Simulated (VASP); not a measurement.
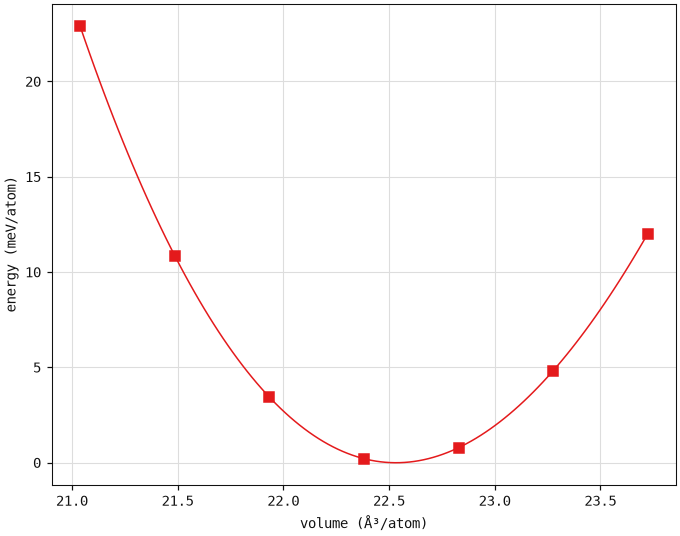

Plotted: energy against volume for LaAl₂, space group Fd-3m (No. 227).

Structure:
```
La Al
1.0
     0.00000    4.06446    4.06446
     4.06446    0.00000    4.06446
     4.06446    4.06446    0.00000
La Al
2 4
Direct
  0.75000 0.75000 0.75000
  0.50000 0.50000 0.50000
  0.12500 0.12500 0.62500
  0.12500 0.62500 0.12500
  0.62500 0.12500 0.12500
  0.12500 0.12500 0.12500
```

How it was computed, with VASP 6.6.1: plane-wave DFT, no spin polarisation; energies at scaled volumes of the given cell, shape and fractions fixed, counted from the fit's minimum, third-order Birch-Murnaghan fit. Level: PBE.

- k mesh: 6×6×6
- occupations: Fermi–Dirac
- smearing width: 0.05 eV
- potentials: VASP PAW PBE potentials, recommended
- wave cutoff: 520 eV

This calculation gives: equilibrium volume 22.53 Å³/atom and bulk modulus 66.4 GPa.

Now Al is replaced by Ru on all its sites, which gives LaRu₂ in the same structure. How do these quantities change?

The equilibrium volume falls from 22.53 to 19.12 Å³/atom (−15 %) and the bulk modulus rises from 66.4 to 144.0 GPa (+117 %).

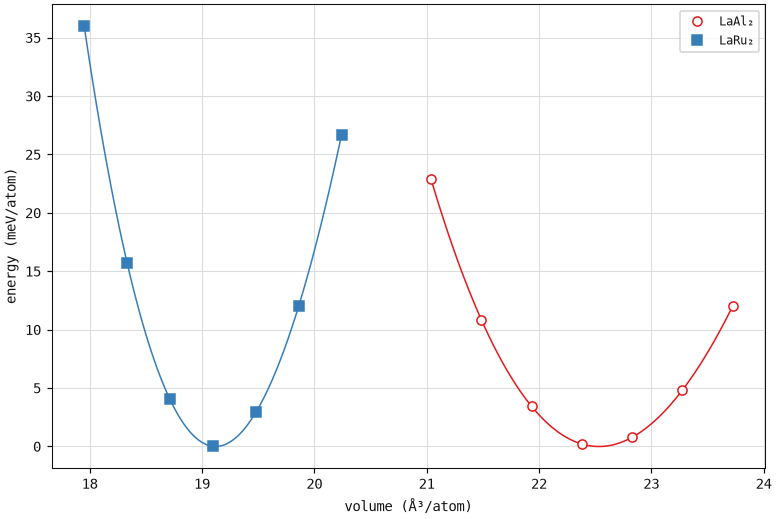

The two results together.

V0 and the bulk modulus come from third-order Birch–Murnaghan fits.

Wall times with 6 atoms in the input: PBE single point (2 runs), 58 s to 1.8 min each; PBE equation of state (14 runs), 39 s to 13 min each. They ran on one MPI rank of Intel Xeon 6975P-C (Granite Rapids) or Intel Xeon Platinum 8488C (Sapphire Rapids). Launch command: `mpirun -np 1 vasp_std > vasp.out`. Each time covers all that its run computed. The hosts were shared with other jobs.
